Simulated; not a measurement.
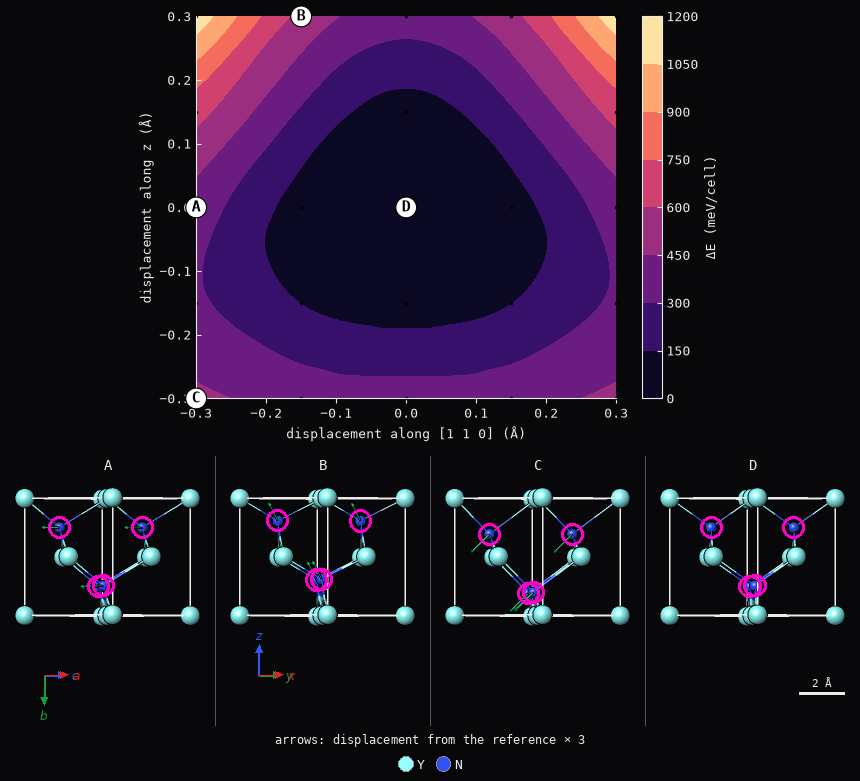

Energy scan for a crystal of YN (F-43m), in which the N atom (one in each cell of 2 atoms) is moved over the plane of the Cartesian directions [1 1 0] and z, all else fixed. The map is interpolated between the computed points (dots). The lettered frames are marked on it. The picture is a ball-and-stick view of the conventional cell (4 times the calculation's cell), seen nearly along the normal of the scanned plane. The ringed atoms are those of the scanned coordinates. Green arrows: displacements from the reference. Lengths and directions refer to the drawn axes.

These are results of an electronic-structure code, DFT r2SCAN, scalar-relativistic, plane waves, PAW, not measurements. (plane-wave cutoff 500 eV; k-point mesh 10 × 10 × 10; occupations gaussian; smearing width 0.05 eV; no spin polarisation). Energies (free energies at the smearing named) are counted from the cell as listed in its source, which wasn't relaxed.

### Where is the lowest point of the map, and what else does it tell?

In pairs of (displacement along [1 1 0] (Å); displacement along z (Å)): the lowest computed point lies at (0.00, 0.00) (0 meV/cell), the highest at (−0.30, 0.30), (0.30, 0.30) (1151 meV/cell).  Over the ranges scanned the energy rises by about as much along both axes. The frames lie at A (−0.30, 0.00): 381 meV/cell, B (−0.15, 0.30): 556 meV/cell, C (−0.30, −0.30): 478 meV/cell, D (0.00, 0.00): 0 meV/cell.

Cost: 12 of the runs behind this (r2SCAN single point; inputs of 2 atoms) needed 2.1 to 11 s of wall time each (median 9.8 s), on one thread (processor not recorded). Launch command: `dft run input.yaml --threads 1 --pin off --max-ram 1228MiB --backend cpu --events-out ev --progress --plain --runs-dir out`. The program was a development build.
